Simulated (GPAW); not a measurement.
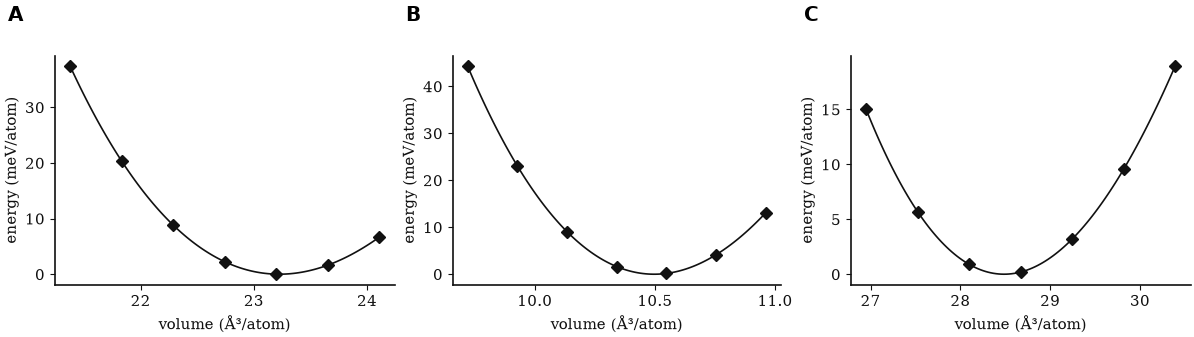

Each panel shows the energy against volume for one of these solids: GaAs, P6_3mc (No. 186); PbSe, Fm-3m (No. 225); SiC, P6_3mc (No. 186).

Calculation (GPAW 26.7.0): PAW DFT in plane waves, on a grid or in atomic orbitals, no spin polarisation; energies at scaled volumes of the given cell, shape and fractions fixed, counted from the fit's minimum, third-order Birch-Murnaghan fit. Level: C09-vdW.

**Which panel belongs to which solid?**

A is GaAs (energy from 0.01 meV/atom to 37.39 meV/atom, V0 23.23 Å³/atom, B0 68.6 GPa); B is SiC (energy from 0.17 meV/atom to 44.28 meV/atom, V0 10.5 Å³/atom, B0 219 GPa); C is PbSe (energy from 0.18 meV/atom to 18.93 meV/atom, V0 28.49 Å³/atom, B0 53 GPa).

For GaAs, limits of the calculation: the atomic fractions, and in a volume scan the shape, are frozen while scaling, which makes layered, chain and framework solids too stiff.

For PbSe, limits of the calculation: spin-orbit coupling left out, heavy elements.

For SiC, limits of the calculation: the atomic fractions, and in a volume scan the shape, are frozen while scaling, which makes layered, chain and framework solids too stiff.

Run times: 3 timed runs behind this (C09-vdW equation of state; inputs of 2 to 4 atoms) needed 30 to 81 s of wall time each, on one thread of AMD EPYC 9R45 (Zen 5) or Intel Xeon 6975P-C (Granite Rapids). The hosts were shared with other jobs, which can slow a run.
